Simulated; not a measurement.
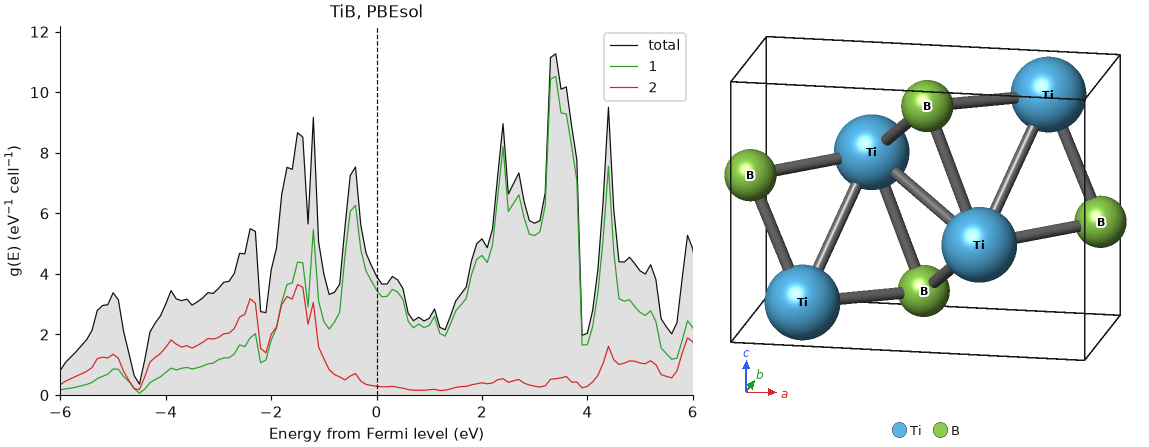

Density of states, beside the structure. Energies are counted from the Fermi level. The partial curves are projected on Löwdin-orthogonalised atomic shells.

Structure: TiB, space group Pnma, 8 atoms in the cell.

Computed with an electronic-structure code: DFT PBEsol, scalar-relativistic, plane waves, PAW, no spin polarisation, 6×12×8 k mesh, Gaussian smearing of 0.1 eV.

**Assign each number in the legend. The candidates: B 2p, Ti 3d.**

1 is Ti 3d; 2 is B 2p.

**Metal or insulator, and how many states lie at the Fermi level?**

It is a metal. The density of states at the Fermi level is about 4 per eV and cell (mean within 0.25 eV), or 0.51 per atom.

A run of the PBEsol single point behind this (8 atoms in its input) needed 1.8 min of wall time on 2 threads of Arm Neoverse V1, with a peak memory of 1 GiB. The host was shared with other jobs. The program was a development build.
